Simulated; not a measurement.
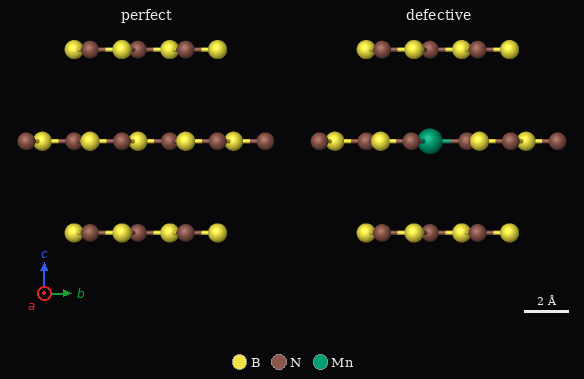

Left: perfect BN. Right: the same region with one point defect, after relaxing the atoms in a supercell of 48 sites. A ball-and-stick model of the atoms within 6.0 Å of one point, in a slice 3.4 Å thick across the line of sight, seen along the a axis.

Computed with DFT PBE, scalar-relativistic, plane waves, PAW. Set-up: plane-wave cutoff 420 eV; k-point mesh 2 × 2 × 2; occupations gaussian; smearing width 0.01 eV; collinear spin. The cell is small and the k-mesh coarse, so the numbers are rough. The axes drawn are those of the host's conventional cell.

### What kind of defect was made?

A boron atom is replaced by manganese.

The charge state of the cell is 0.

### What does the relaxation do around it?

In the host the B atom has 3 N at 1.45 Å; the Mn atom ends with 3 N at 1.69 Å. Of the host's atoms, a nitrogen atom moves furthest from its site, by 0.24 Å. The cell's net moment is 2.00 μB. Relaxing the atoms from the host's sites lowers the energy by 5.74 eV. At a tolerance of 0.02 Å the relaxed supercell has space group P-62m.

Limits of the set-up: layers or molecules are held without a dispersion correction, so any spacing between them is unreliable.

Wall-clock times with 48 atoms in the input, where recorded: PBE single point, 2.5 s on 4 threads of Intel Xeon 6975P-C (Granite Rapids); PBE relaxation, 1.9 min on 4 threads of Arm Neoverse V1. Each time covers all that its run computed. The machines were shared with other jobs. The program was a development build.
